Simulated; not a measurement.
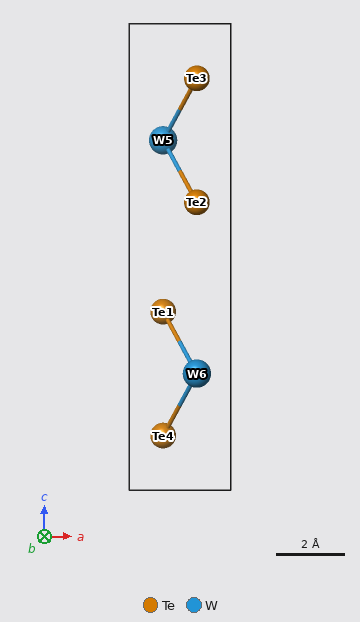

Fig. 1: The structure of the first run (ball-and-stick view of the cell of the calculation, along the b axis; atoms are numbered from 1 in the order of the input).

# Two runs on WTe₂

System: WTe₂ (6 atoms in the cell).
Method of the first run: DFT PBE+D3(BJ), scalar-relativistic, plane waves, PAW, no spin polarisation.

The structure derives from a Materials Project entry. Text and figures count atoms from 1; the logs count them from 0 in places.

Input, the first run:
```yaml
crystal:
  lattice:
    - [3.4649762303, 0.0, 0.0]
    - [-1.7324881151, 3.0007574389, 0.0]
    - [0.0, 0.0, 13.8274071662]
  atoms:
    - { symbol: Te, position: [0.3333333333, 0.6666666667, 0.3828196118] }
    - { symbol: Te, position: [0.6666666667, 0.3333333333, 0.6171803882] }
    - { symbol: Te, position: [0.6666666667, 0.3333333333, 0.8828196118] }
    - { symbol: Te, position: [0.3333333333, 0.6666666667, 0.1171803882] }
    - { symbol: W, position: [0.3333333333, 0.6666666667, 0.75] }
    - { symbol: W, position: [0.6666666667, 0.3333333333, 0.25] }
basis:
  ecutwfc: 420
kpoints:
  mp_grid: { grid: [9, 9, 2] }
hamiltonian:
  xc: pbe
  dispersion: d3bj
scf:
  occupations: { method: gaussian, width: 0.02 }
output:
  forces: true
  stress: true
  eigenvalues: true
  write_density: true
  write_potential: true
  elf: true
  volumetric_format: npy
relax:
  adjacent_minimum: "off"
  f_tol: 0.008
  max_steps: 40
  cell: { stress_tol: 0.015, fix: [a, b, gamma] }
```

Command:
```bash
dft run input.yaml --threads 1 --pin off --max-ram 2560MiB --backend cpu --events-out ev --progress --plain --runs-dir out
```

Hardware: 1 thread of Intel Xeon (Granite Rapids), 192 GiB of memory available, shared host.

Output, shortened to warnings, some set-up lines, iterations and results (the first run):
```
Basis set: ecut = 420 eV, 2801 PW (Γ), exchange–correlation on 48×48×192 points (8 copies of the dense FFT grid, shifted against one another)
Symmetry: 24 space group operations
k-points: 24 of 162
Initial density: superposition of atomic densities (neutral atoms: chi_scale 0, normalization atom), corrected by the library's trained network
[...]
SCF iter   1: F=—  HF=-48692.980902 eV  |F-HF|=—  |Δ(HF+E_count)|=         —  Δρ=4.11e-3  dr2=7.58e-3  ethr=1.77e-3  ⟨swp⟩=7.7  Hψ=6051  notcnv=0  defer=1
SCF iter   2: F=—  HF=-48692.988279 eV  |F-HF|=—  |Δ(HF+E_count)|=   7.38e-3  Δρ=2.40e-3  dr2=2.89e-3  ethr=8.24e-6  ⟨swp⟩=2.0  Hψ=2721  notcnv=0  defer=69
SCF iter   3: F=—  HF=-48692.992541 eV  |F-HF|=—  |Δ(HF+E_count)|=   4.26e-3  Δρ=5.87e-4  dr2=1.47e-3  ethr=3.14e-6  ⟨swp⟩=2.0  Hψ=1870  notcnv=0  defer=69
SCF iter   4: F=—  HF=-48692.992440 eV  |F-HF|=—  |Δ(HF+E_count)|=   1.01e-4  Δρ=1.45e-4  dr2=3.39e-5  ethr=1.60e-6  ⟨swp⟩=2.0  Hψ=1415  notcnv=0  defer=69
SCF iter   5: F=—  HF=-48692.992448 eV  |F-HF|=—  |Δ(HF+E_count)|=   8.58e-6  Δρ=4.72e-5  dr2=4.46e-6  ethr=3.69e-8  ⟨swp⟩=2.0  Hψ=1697  notcnv=0  defer=69
[... 29 lines ...]
SCF iter   6: F=-48692.993029 eV  HF=-48692.993029 eV  |F-HF|=1.46e-11  |Δ(HF+E_count)|=  1.46e-11  Δρ=2.69e-9  dr2=8.76e-15  ethr=1.00e-12  ⟨swp⟩=1.0  Hψ=1344  notcnv=0
SCF iter   7: F=-48692.993029 eV  HF=-48692.993029 eV  |F-HF|=4.37e-11  |Δ(HF+E_count)|=  4.37e-11  Δρ=5.99e-10  dr2=5.69e-16  ethr=1.00e-12  ⟨swp⟩=1.0  Hψ=1344  notcnv=0
SCF iter   8: F=-48692.993029 eV  HF=-48692.993029 eV  |F-HF|=7.28e-12  |Δ(HF+E_count)|=  4.37e-11  Δρ=1.52e-10  dr2=6.42e-17  ethr=1.00e-12  ⟨swp⟩=2.7  Hψ=3306  notcnv=0
SCF 4 converged in 8 iterations: F = -48692.993029 eV  dr2 = 6.42e-17
relax step   4: F+E_penalty+E_count = -48692.99302861 eV  Δ(F+E_penalty+E_count) = +6.250e-5 eV  max|allowed force component| = 5.179e-4 eV/Å  Δτ_max = 0.0000 Å  P = +1.106 …
basis re-selected at this cell: Δ(F+E_penalty+E_count) = +6.250e-5 eV, ΔP = +0.000 GPa vs the last step (what re-selecting the basis moved, of the pressure what is left beyond the Pulay correction that the steps carried, after the strain that the cell walked since its last selection, with what the …
SCF converged after 8 iterations
Free energy (F): -48692.993029 eV
Harris-Foulkes:  -48692.993029 eV  (|F-HF|=7.28e-12)
Internal energy: -48692.993029 eV  (E = F + TS)
E sigma→0 (E₀):  -48692.993029 eV
Fermi energy:    14.166885 eV
--- Per-component energies (eV) ---
  E_band       = -1132.776427
  E_kinetic    = 1630.434187
  E_local      = -6456.377499  (includes V_loc(G=0)·N_el)
  E_nonlocal   = -1236.523436
  E_hartree    = 3800.812064
  E_xc         = -1033.828050
  E_vxc        = -898.222279  (∫ρ·V_xc dr)
  E_paw        = -35777.007352  (= ΣΔE_a)
  E_vpaw       = -1773.710705  (= ΣTr[D̂ρ^β])
  E_aug_tail   = -0.000822  (compensation charges beyond the density's cutoff)
  E_ewald      = -9617.160281
  E_disp       = -3.341839  (pairwise vdW)
  E_smearing   = -0.000000  (= −TS)
  E_closure    = 0.000000  (closes the sum)
  Σ components = -48692.993029   (vs F -48692.993029, Δ=0.00e0)
--- Forces (eV/Å), atoms counted from 1 ---
  atom   1  Te    -0.00000000     0.00000000    -0.00051794
  atom   2  Te     0.00000000    -0.00000000     0.00051794
  atom   3  Te     0.00000000    -0.00000000    -0.00051794
  atom   4  Te     0.00000000     0.00000000     0.00051794
  atom   5  W     -0.00000000     0.00000000     0.00000000
  atom   6  W     -0.00000000    -0.00000000    -0.00000000
  max |Σ_I F_I| component: 3.47e-18 eV/Å
--- Stress (GPa, compression-positive) ---
        1.662430      -0.000000      -0.000000
       -0.000000       1.662430       0.000000
       -0.000000       0.000000      -0.007255
  P = ⅓ Tr σ = 1.1059 GPa (11.059 kbar)
--- Relaxed structure (3 steps of the walk, 2 accepted, 1 SCFs on fresh bases) ---
  F+E_penalty+E_count = -48692.99302861 eV   max|allowed force component| = 5.179e-4 eV/Å   (the final SCF, on the basis selected at the relaxed cell)
  cell:  # Å, volume = 143.5068 Å³
    - [3.464976230271687, -2.8867391995432897e-11, 8.492303736456095e-35]
    - [-1.7324881151108436, 3.0007574389389533, -1.895525341277066e-34]
[...]
```

For the second run the input was changed thus:
```diff
-  ecutwfc: 420
+  ecutwfc: "350 eV"
-  dispersion: d3bj
+  dispersion: d3bjatm
-  write_density: true
-  write_potential: true
-  elf: true
-  volumetric_format: npy
```

How does the second run compare with the first run?

The total energies belong to different models, so their difference says nothing on which is more stable or more accurate. The pressure goes from 1.11 to 1.37 GPa. The volume per atom goes from 23.92 to 24.11 Å³. The SCF takes 49 iterations over all geometry steps against 31.

Output, shortened to warnings, some set-up lines, iterations and results (the second run):
```
Warning: basis.ecutwfc = 350 eV is below the records' recommended 420 eV, and the density's cutoff is lower with it unless basis.ecutrho_ratio is high enough to keep the records' density cutoff: compare with a run at a higher cutoff
Basis set: ecut = 350 eV, 2095 PW (Γ), exchange–correlation on 48×48×180 points (8 copies of the dense FFT grid, shifted against one another)
Symmetry: 24 space group operations
k-points: 24 of 162
Initial density: superposition of atomic densities (neutral atoms: chi_scale 0, normalization atom), corrected by the library's trained network
[...]
SCF iter   1: F=—  HF=-48692.732894 eV  |F-HF|=—  |Δ(HF+E_count)|=         —  Δρ=4.10e-3  dr2=7.58e-3  ethr=1.77e-3  ⟨swp⟩=7.5  Hψ=5920  notcnv=0
SCF iter   2: F=—  HF=-48692.740336 eV  |F-HF|=—  |Δ(HF+E_count)|=   7.44e-3  Δρ=2.39e-3  dr2=2.86e-3  ethr=8.24e-6  ⟨swp⟩=2.0  Hψ=2791  notcnv=0  defer=68
SCF iter   3: F=—  HF=-48692.744596 eV  |F-HF|=—  |Δ(HF+E_count)|=   4.26e-3  Δρ=5.53e-4  dr2=1.32e-3  ethr=3.11e-6  ⟨swp⟩=2.0  Hψ=1874  notcnv=0  defer=68
SCF iter   4: F=—  HF=-48692.744500 eV  |F-HF|=—  |Δ(HF+E_count)|=   9.57e-5  Δρ=1.43e-4  dr2=3.07e-5  ethr=1.44e-6  ⟨swp⟩=2.0  Hψ=1419  notcnv=0  defer=68
SCF iter   5: F=—  HF=-48692.744546 eV  |F-HF|=—  |Δ(HF+E_count)|=   4.59e-5  Δρ=4.45e-5  dr2=4.60e-6  ethr=3.34e-8  ⟨swp⟩=2.0  Hψ=1703  notcnv=0  defer=68
[... 53 lines ...]
SCF iter   4: F=—  HF=-48692.746233 eV  |F-HF|=—  |Δ(HF+E_count)|=   2.03e-9  Δρ=2.12e-7  dr2=1.57e-10  ethr=1.00e-12  ⟨swp⟩=2.0  Hψ=1581  notcnv=0
SCF iter   5: F=—  HF=-48692.746233 eV  |F-HF|=—  |Δ(HF+E_count)|=  1.16e-10  Δρ=1.52e-7  dr2=8.80e-11  ethr=1.00e-12  ⟨swp⟩=1.1  Hψ=1347  notcnv=0
SCF iter   6: F=-48692.746233 eV  HF=-48692.746233 eV  |F-HF|=7.28e-12  |Δ(HF+E_count)|=  7.28e-12  Δρ=3.50e-8  dr2=1.05e-12  ethr=1.00e-12  ⟨swp⟩=5.0  Hψ=5760  notcnv=0
SCF 7 converged in 6 iterations: F = -48692.746233 eV  dr2 = 1.05e-12
relax step   7: F+E_penalty+E_count = -48692.74623300 eV  Δ(F+E_penalty+E_count) = -2.150e-4 eV  max|allowed force component| = 9.379e-5 eV/Å  Δτ_max = 0.0000 Å  P = +1.370 …
basis re-selected at this cell: Δ(F+E_penalty+E_count) = -2.150e-4 eV, ΔP = +0.001 GPa vs the last step (what re-selecting the basis moved, of the pressure what is left beyond the Pulay correction that the steps carried, after the strain that the cell walked since its last selection, with what the …
SCF converged after 6 iterations
Free energy (F): -48692.746233 eV
Harris-Foulkes:  -48692.746233 eV  (|F-HF|=7.28e-12)
Internal energy: -48692.746233 eV  (E = F + TS)
E sigma→0 (E₀):  -48692.746233 eV
Fermi energy:    14.018855 eV
--- Per-component energies (eV) ---
  E_band       = -1145.949867
  E_kinetic    = 1630.170561
  E_local      = -6574.174109  (includes V_loc(G=0)·N_el)
  E_nonlocal   = -1236.603259
  E_hartree    = 3853.166429
  E_xc         = -1033.656437
  E_vxc        = -897.988184  (∫ρ·V_xc dr)
  E_paw        = -35776.967488  (= ΣΔE_a)
  E_vpaw       = -1773.684957  (= ΣTr[D̂ρ^β])
  E_aug_tail   = -0.002755  (compensation charges beyond the density's cutoff)
  E_ewald      = -9551.595792
  E_disp       = -3.083385  (pairwise vdW)
  E_smearing   = -0.000000  (= −TS)
  E_closure    = 0.000000  (closes the sum)
  Σ components = -48692.746233   (vs F -48692.746233, Δ=0.00e0)
--- Forces (eV/Å), atoms counted from 1 ---
  atom   1  Te    -0.00000000     0.00000000    -0.00009379
  atom   2  Te     0.00000000    -0.00000000     0.00009379
  atom   3  Te     0.00000000    -0.00000000    -0.00009379
  atom   4  Te    -0.00000000     0.00000000     0.00009379
  atom   5  W     -0.00000000    -0.00000000     0.00000000
  atom   6  W      0.00000000     0.00000000    -0.00000000
  max |Σ_I F_I| component: 1.16e-17 eV/Å
--- Stress (GPa, compression-positive) ---
        2.052088      -0.000000      -0.000000
       -0.000000       2.052088      -0.000000
       -0.000000      -0.000000       0.007222
  P = ⅓ Tr σ = 1.3705 GPa (13.705 kbar)
--- Relaxed structure (5 steps of the walk, 4 accepted, 2 SCFs on fresh bases) ---
  F+E_penalty+E_count = -48692.74623300 eV   max|allowed force component| = 9.379e-5 eV/Å   (the final SCF, on the basis selected at the relaxed cell)
  cell:  # Å, volume = 144.6639 Å³
    - [3.464976230271687, -2.8867391995432897e-11, -1.0190764483634113e-33]
    - [-1.7324881151108436, 3.0007574389389533, 1.0979022859585083e-33]
[...]
```

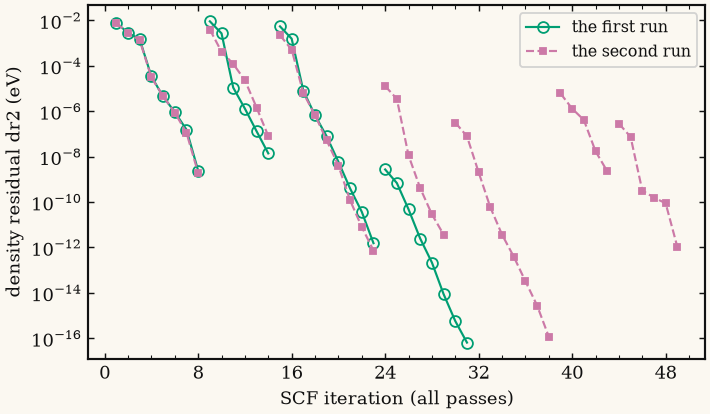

Fig. 2: Convergence of the two runs: density residual dr2 against the SCF iteration. A break in a curve parts two SCF passes. The first run takes 31 iterations in all, and the second run takes 49.

The two runs side by side:

```tsv
quantity	the first run	the second run
outcome	converged	converged
free energy per atom (eV)	−8115.4988	−8115.4577
gap on the mesh (eV)	0.75	0.76
pressure (GPa)	1.11	1.37
volume per atom (Å³)	23.92	24.11
largest force (eV/Å)	0.001	0.000
SCF iterations	31	49
irreducible k-points	24	24
wall time (shared host)	30 s	32 s
```

For both runs: Spin–orbit coupling is left out, which matters for W. For the second run: These settings are looser than, or depart from, a standard set-up, so the numbers are not reference values for this system. Warnings: the cutoff is below the recommended one.
